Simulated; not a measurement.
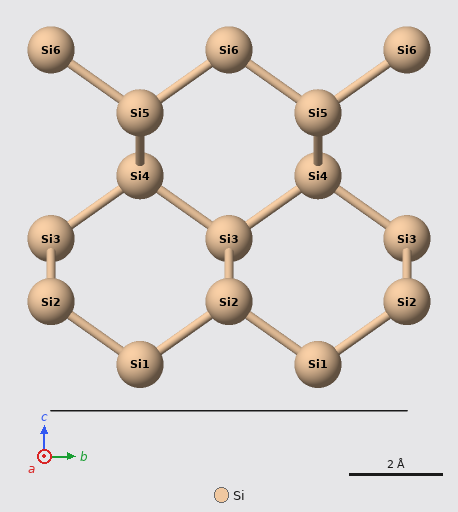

A slab of composition Si (cut from the Fd-3m phase), before the constrained relaxation. Style: ball-and-stick. Shown: the 2 × 2 repeat of the cell, outlined in the plane, without the vacuum, along the a axis.

Case: clean slab, lower half held. The slab is the (1 0 0) face of Si. 3 atoms are held fixed.

The calculation used DFT PBEsol, scalar-relativistic, plane waves, PAW.

The input:
```yaml
crystal:
  lattice:
    - [3.8417168286, 0.0, 0.0]
    - [0.0, 3.8417168286, 0.0]
    - [0.0, 0.0, 23.7912600522]
  atoms:
    - { symbol: Si, position: [0.0, 0.5, 0.357274057] }
    - { symbol: Si, position: [0.0, 0.0, 0.4143644342] }
    - { symbol: Si, position: [0.5, 0.0, 0.4714548114] }
    - { symbol: Si, position: [0.5, 0.5, 0.5285451886] }
    - { symbol: Si, position: [0.0, 0.5, 0.5856355658] }
    - { symbol: Si, position: [0.0, 0.0, 0.642725943] }
basis:
  ecutwfc: 420
kpoints:
  mp_grid: { grid: [8, 8, 1] }
hamiltonian:
  xc: pbesol
scf:
  occupations: { method: gaussian, width: 0.05 }
output:
  forces: true
  eigenvalues: true
relax:
  adjacent_minimum: "off"
  f_tol: 0.03
  max_steps: 70
  constraints: [{ sites: [0, 1, 2] }]
efield:
  axis: 3
  dipole_correction: true
  ramp_width: 0.04
```

Command:
```bash
dft run input.yaml --threads 2 --pin off --max-ram 5120MiB --backend cpu --events-out ev --progress --plain --runs-dir out
```

**What does the optimiser find from here?**

The largest move is that of Si6, 0.032 Å along the normal (−c). The cell stays as it was. Some distances before and after: Si5–Si6 2.353 → 2.337 Å. Over 2 geometry steps the energy falls by 2.6 meV per cell of the calculation. Largest force component left free by the constraints: 0.18 eV/Å at the start, 0.0035 eV/Å at the end.

History of the run:

```
step  E − E(0), meV/atom  largest force component, eV/Å
   0                0.00                         0.1762
   1               -0.40                         0.0622
   2               -0.43                         0.0035
```
